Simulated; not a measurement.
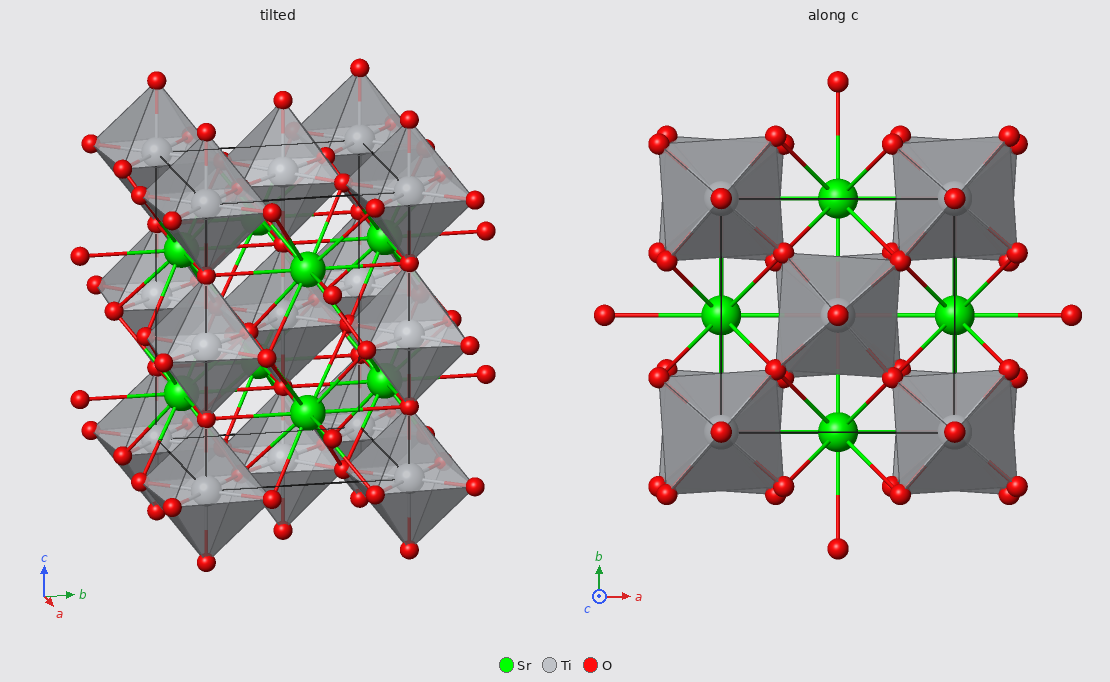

A polyhedral rendering, viewed slightly off an axis and along the c axis. The conventional unit cell is drawn as a box. Some atoms of the next cells are drawn as well.

SrTiO$_{3}$, space group I4/mcm (No. 140), a = 5.518 Å, b = 5.518 Å, c = 7.827 Å, α = 90.00°, β = 90.00°, γ = 90.00°. The model was built from a structure listed in the Materials Project. Earlier steps of the study may have refined or changed the cell and positions. It was run through an electronic-structure code as a DFT input.

This one geometry was computed with an electronic-structure code (DFT, plane waves, PAW) at six levels of theory: PBE with spin-orbit coupling, PBE0, LC-wPBE, r2SCAN, dielectric-dependent PBE0 (fraction 1/eps_inf of PBE) and HSE06. It was relaxed beforehand with r2SCAN.

### Which level gives the highest pressure at this volume, and what does that say about its equilibrium volume?

Highest: PBE with spin-orbit coupling (4.0 GPa), which points to the largest equilibrium volume. Lowest, with the smallest volume: LC-wPBE (-3.6 GPa). Levels within 0.5 GPa of each other can't be told apart.

### How does the band gap change with the level of theory?

PBE with spin-orbit coupling: a gap of 1.93 eV, direct; r2SCAN: a gap of 2.31 eV, direct; dielectric-dependent PBE0 (fraction 1/eps_inf of PBE): a gap of 3.31 eV, direct; HSE06: a gap of 3.39 eV, direct; PBE0: a gap of 4.13 eV, direct; LC-wPBE: a gap of 8.66 eV, direct.

### Collect the results in a table.

| level | cutoff (eV) | k-mesh of the run's cell | gap (eV) | pressure (GPa) |
| --- | --- | --- | --- | --- |
| PBE with spin-orbit coupling | 420 | 6×6×6 | 1.93 | 4.0 |
| PBE0 | 420 | 4×4×4 | 4.13 | -1.9 |
| LC-wPBE | 420 | 4×4×4 | 8.66 | -3.6 |
| r2SCAN | 500 | 6×6×6 | 2.31 | 0.0 |
| dielectric-dependent PBE0 (fraction 1/eps_inf of PBE) | 420 | 4×4×4 | 3.31 | 0.2 |
| HSE06 | 420 | 4×4×4 | 3.39 | -1.8 |

Gaps are taken on the k-mesh or band path of each run.

Time and hardware: 6 timed runs behind this (inputs of 10 atoms) took 5.2 s to 2.4 min of wall time each (median 95 s), on 2 threads of AMD EPYC 7R13 (Zen 3), plus one NVIDIA H100 GPU for 5 of the runs. For example: r2SCAN single point, 13 s on 2 threads; PBE0 single point, 92 s on one NVIDIA H100 GPU, with 2 threads; HSE06 single point, 98 s on one NVIDIA H100 GPU, with 2 threads; LC-wPBE single point, 2.4 min on one NVIDIA H100 GPU, with 2 threads. This isn't a like-for-like benchmark. The hosts were shared, and the program was a development build.
